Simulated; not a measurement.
A series of calculations on SiS$_{2}$

Part 1: Relaxation

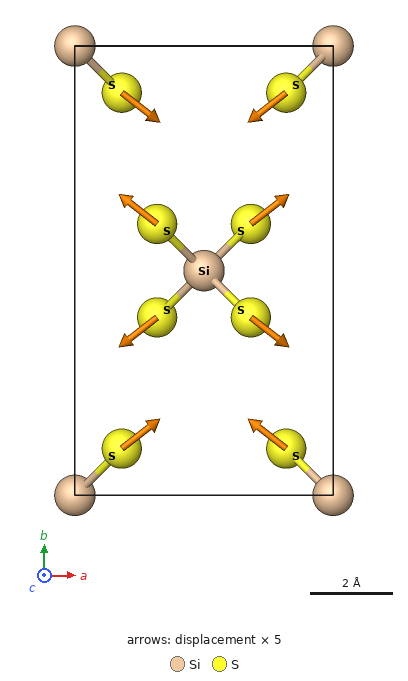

This is a relaxation of a crystal of SiS₂ (set up in Ibam). The starting structure is drawn; orange arrows show the displacements (the part carried along by the change of the cell is left out), 5 times their true length.

Style: ball-and-stick. Shown: the conventional cell (2 times the calculation's cell), along the c axis. Lengths and directions refer to the drawn axes.

The calculation used DFT PBE, scalar-relativistic, plane waves, PAW; settings changed.

The input:
```yaml
crystal:
  lattice:
    - [-3.1642765186, 5.5082377339, 2.778400443]
    - [3.1642765186, -5.5082377339, 2.778400443]
    - [3.1642765186, 5.5082377339, -2.778400443]
  atoms:
    - { symbol: Si, position: [0.75, 0.75, 0.0] }
    - { symbol: Si, position: [0.25, 0.25, 0.0] }
    - { symbol: S, position: [0.8960278405, 0.8185612801, 0.7145891206] }
    - { symbol: S, position: [0.1039721595, 0.1814387199, 0.2854108794] }
    - { symbol: S, position: [0.6039721595, 0.3185612801, 0.9225334396] }
    - { symbol: S, position: [0.3960278405, 0.6814387199, 0.0774665604] }
basis:
  ecutwfc: 420
  ecutrho_ratio: 6
kpoints:
  mp_grid: { grid: [6, 6, 6] }
hamiltonian:
  xc: pbe
scf:
  occupations: { method: tetrahedron }
output:
  forces: true
  eigenvalues: true
  stress: true
relax:
  adjacent_minimum: "off"
  f_tol: 0.008
  max_steps: 50
  cell: { stress_tol: 0.08, p_target: 2.0 }
```

Launched with:
```bash
dft run input.yaml --threads 1 --pin off --max-ram 2560MiB --backend cpu --events-out ev --progress --plain --runs-dir out
```

Q: Describe the change and its energy.

A: The largest moves relative to the cell, 0.24 Å, are those of S3, S4, S5 and S6. S5 goes along [−2 1 0]. Si stays in place. Cell: a 6.329 → 5.427 Å (−14.2 %), b 11.016 → 9.517 Å (−13.6 %), c 5.557 → 5.524 Å (−0.6 %). Volume −26.3 %. Some distances before and after: Si1–S3 2.135 → 2.140 Å. The space group stays Ibam (No. 72). Over 5 accepted moves (6 points after the start) the energy rises by 30.1 meV per atom. With the target pressure of 2 GPa, the enthalpy E + pV changes by −76.1 meV per atom. Largest force component: 0.22 eV/Å at the start, 0.0034 eV/Å at the end. Pressure: 0.99 GPa at the start and 2.00 GPa at the end. At 1 point the geometry stayed and the basis and grid were re-selected for the new cell (energy shift of 0.2 meV per atom at most each time). The run took 77 s on 1 thread of Arm Neoverse V1, with other jobs on the host, peak memory 0.59 GiB.

Part 2: Relaxation

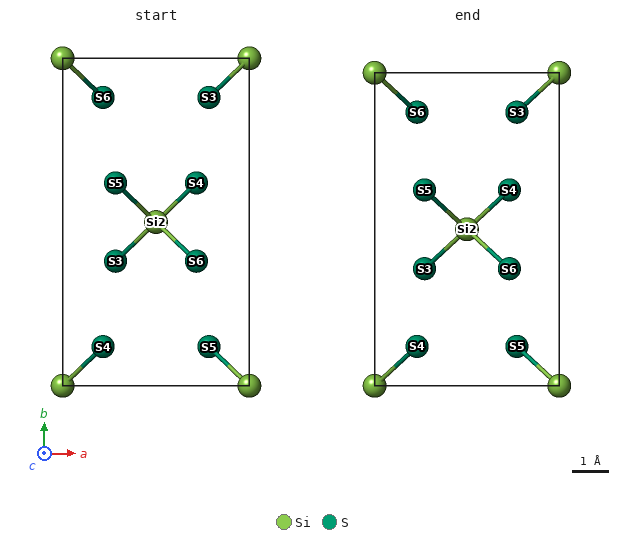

The structure of solid SiS2 (set up in Ibam) before (left) and after (right) a relaxation, at one scale.

A ball-and-stick model of the conventional cell (2 times the calculation's cell), seen along the c axis. Lengths and directions refer to the drawn axes.

Case: relaxed at 5 GPa.

These are results of DFT PBE, scalar-relativistic, plane waves, PAW, not measurements. (plane-wave cutoff 420 eV; k-point mesh 6 × 6 × 6; occupations gaussian; smearing width 0.02 eV; target pressure 5 GPa; no spin polarisation; cell and atoms relaxed; force threshold 0.008 eV/Å; at most 50 steps)

Q: Summarise the run.

A: The largest moves relative to the cell, 0.089 Å, are those of S atoms. Si stays in place. The drawn cell changes as follows: a 5.285 → 5.225 Å (−1.1 %), b 9.266 → 8.855 Å (−4.4 %), c 5.379 → 5.451 Å (+1.3 %); the volume changes by −4.3 %. Some distances before and after: S–Si 2.084 → 2.130 Å. Bond angles that change, for instance: S–Si–S 113.4° → 111.4°. The space group stays Ibam (No. 72). After 7 accepted moves (8 points after the start) the energy has fallen by 27.9 meV per cell of the calculation. With the target pressure of 5 GPa, the enthalpy E + pV changes by −0.203 eV per cell of the calculation. The largest force component goes from 1 to 0.0022 eV/Å. The pressure goes from 9.20 to 4.97 GPa. At 1 point the geometry stayed and the basis and grid were re-selected for the new cell (energy shift of 0.2 meV per cell of the calculation at most each time).

Part 3: A change

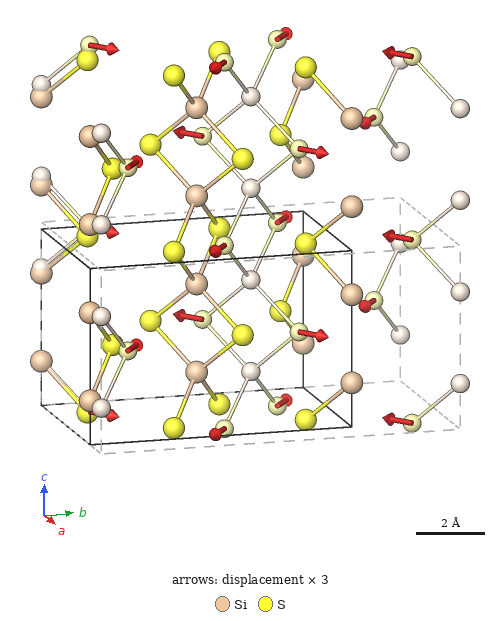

Solid SiS$_{2}$ (set up in Ibam), drawn pale, and a changed version of it, drawn solid. The red arrows show how the atoms are displaced (without the part that the change of the cell carries along), magnified 3 times. A ball-and-stick model of the conventional cell (2 times the calculation's cell), repeated 1 × 1 × 2 with one cell outlined, seen slightly off an axis. Lengths and directions refer to the drawn axes.

All numbers below come from DFT PBE, scalar-relativistic, plane waves, PAW. (plane-wave cutoff 420 eV; occupations gaussian; smearing width 0.02 eV; no spin polarisation) The k-mesh is chosen for each cell (6×6×6, 8×8×8).

### Describe the change and its computed effect.

The crystal is put under a hydrostatic pressure of 10 GPa. Cell and atoms are relaxed at that pressure. Energy change: +191 meV per atom. (The two runs use different k-meshes.) The pressure goes from 0.0 to 10.0 GPa. The drawn cell changes as follows: a 6.369 → 5.176 Å (−18.7 %), b 11.088 → 8.085 Å (−27.1 %), c 5.593 → 5.377 Å (−3.9 %); the volume changes by −43.0 %. The largest moves relative to the cell, 0.38 Å, are those of S atoms. Si stays in place. Some distances before and after: S–Si 2.149 → 2.117 Å. The space group stays Ibam (No. 72).
